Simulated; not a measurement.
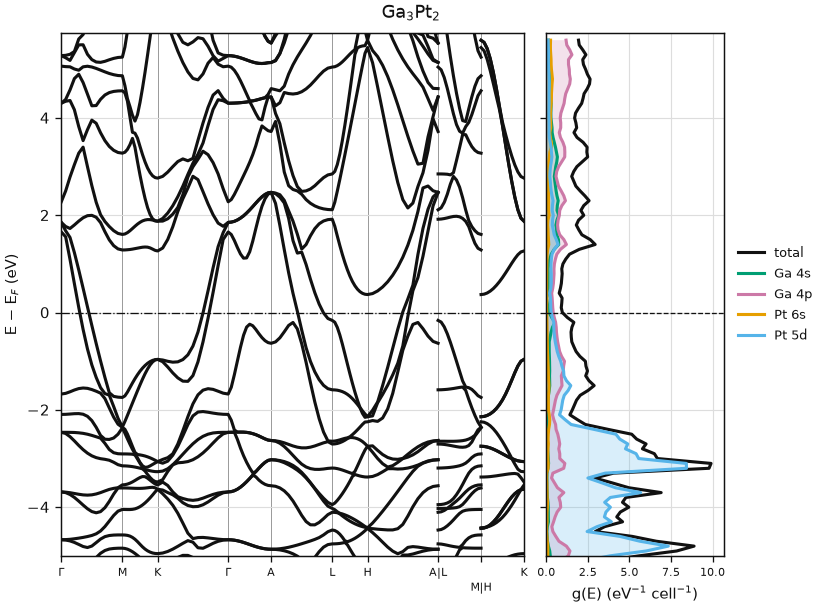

Band structure and density of states. Energies are counted from the Fermi level. The partial curves are projected on Löwdin-orthogonalised atomic shells.

System: Ga3Pt2, space group P-3m1 (No. 164), 5 atoms in the cell.

Space group P-3m1 (No. 164). a = 4.241 Å, b = 4.241 Å, c = 5.223 Å, α = 90.00°, β = 90.00°, γ = 120.00°
| atom | site | symmetry | x | y | z |
| --- | --- | --- | --- | --- | --- |
| Ga | 1a | -3m. | 0.0000 | 0.0000 | 0.0000 |
| Ga | 2d | 3m. | 0.3333 | 0.6667 | 0.6430 |
| Pt | 2d | 3m. | 0.3333 | 0.6667 | 0.1629 |

DFT PBEsol, scalar-relativistic, plane waves, PAW, no spin polarisation, 12×12×8 k mesh, 420 eV cutoff.

**Metal, semiconductor or insulator?**

A metal: 2 bands cross the Fermi level along this path.

**What is the density of states at the Fermi level?**

The density of states at the Fermi level is about 1.1 per eV and cell (mean within 0.25 eV), or 0.23 per atom.

**Which states dominate at the Fermi level?**

By projected weight, the states within 0.3 eV of the Fermi level are Ga 4p (40 %), Pt 5d (30 %) and Ga 4s (25 %).

**On which lines of the path do bands cross the Fermi level?**

Bands cross the Fermi level on Γ–M, K–Γ, A–L and H–A, and not on M–K, Γ–A, L–H, L–M and H–K.

**Where is the tallest peak in the window, and which states make it?**

The tallest peak in the window is at −3.1 eV; by projected weight it is Pt 5d (85 %).

Spin-orbit coupling is left out, which matters for Pt.

Time and hardware: a run of the PBEsol single point behind this (5 atoms in its input) took 2.3 min of wall time on one thread of Arm Neoverse V2, with a peak memory of 1 GiB. Command: `dft run input.yaml --threads 1 --pin off --max-ram 2560MiB --backend cpu --events-out ev --progress --plain --runs-dir out`. The host was shared, and the program was a development build.
